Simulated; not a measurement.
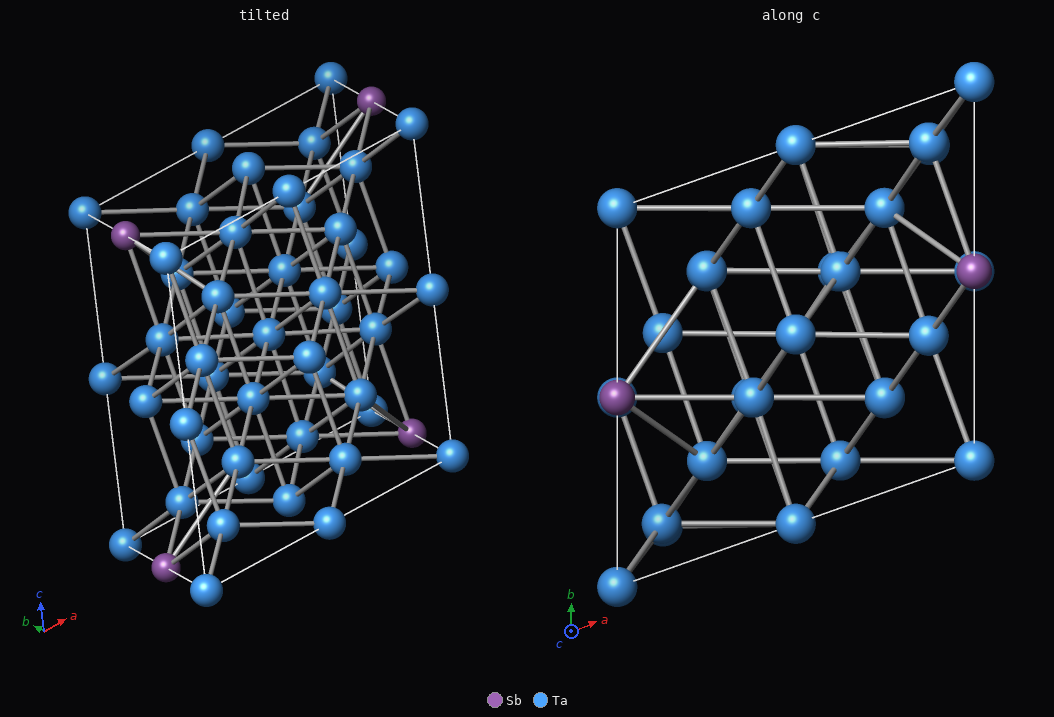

The figure gives a ball-and-stick picture of the atoms, viewed slightly off an axis and along the c axis. Atoms at the boundary of the simulation cell (the box) are drawn once for each face, edge or corner they touch.

The material is Ta₃₁Sb. Space group Fm-3m (No. 225), lattice face-centred cubic. Cell content 31 Ta, 1 Sb; Z = 1. Around each Sb lie 14 Ta. Some metal-metal contacts may not be counted. The bonds build a three-dimensional framework.

The cell started as a structure listed in the Materials Project, repeated into a supercell with a point defect put in. The atoms were relaxed in a fixed cell with DFT PBE, scalar-relativistic, plane waves, PAW.

Time and hardware: the PBE relaxation behind this (32 atoms in its input) took 1.9 min of wall time on 4 threads of AMD EPYC 7B13 (Zen 3), with a peak memory of 3.3 GiB. The host was shared, so the time is rough. The program was a development build.
